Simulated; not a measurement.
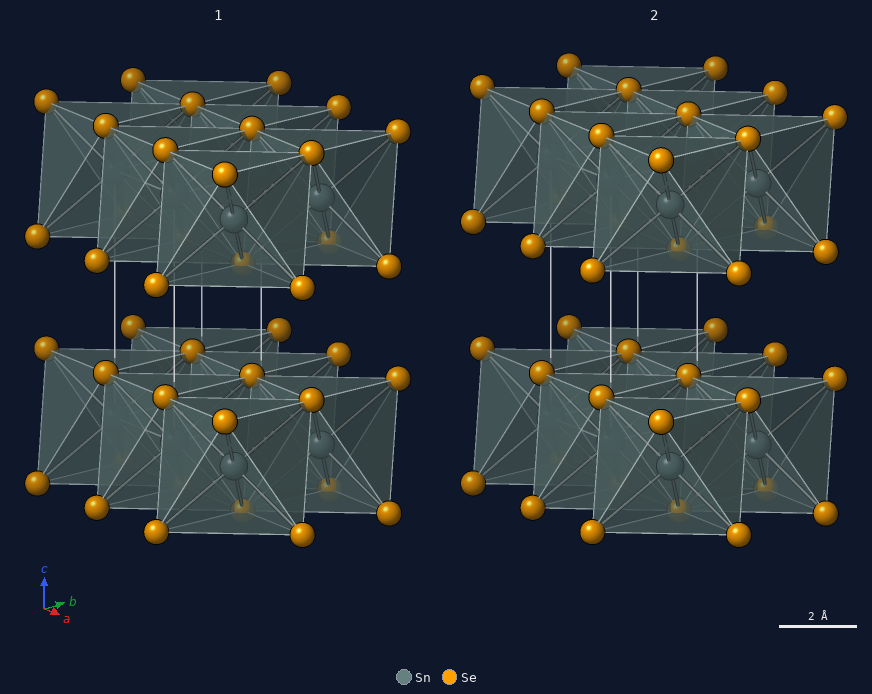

Two geometries of solid SnSe$_{2}$ (set up in P-3m1): one is the relaxed structure, the other was perturbed away from it. Style: polyhedral. Shown: the cell of the calculation, repeated 2 × 1 × 1 with one cell outlined, slightly off an axis.

All numbers below come from an electronic-structure code, DFT PBE, scalar-relativistic, plane waves, PAW. Settings: plane-wave cutoff 420 eV; k-point mesh 12 × 12 × 4; occupations gaussian; smearing width 0.02 eV; no spin polarisation.

### Which one is perturbed?

Structure 1 is the perturbed one. The volume is changed by −6.0 %. The cell's shape and the atoms are relaxed at that volume. The drawn cell changes as follows: a = b 3.872 → 3.863 Å (−0.2 %), c 6.988 → 6.600 Å (−5.5 %); the volume changes by −6.0 %. The largest moves relative to the cell, 0.091 Å, are those of Se atoms. Sn stays in place. The space group stays P-3m1 (No. 164). Energy change: +1.7 meV per atom. Pressure: 0.0 GPa before, 0.4 GPa after.

Limits of the set-up: layers or molecules are held without a dispersion correction, so any spacing between them is unreliable.

Wall time of the runs with 3 atoms in the input: PBE fixed-volume relaxation, 48 s; PBE cell relaxation, 77 s. They ran on one thread of Arm Neoverse V2. The times give a sense of scale, and aren't a controlled comparison. The hosts were shared with other jobs. The program was a development build.
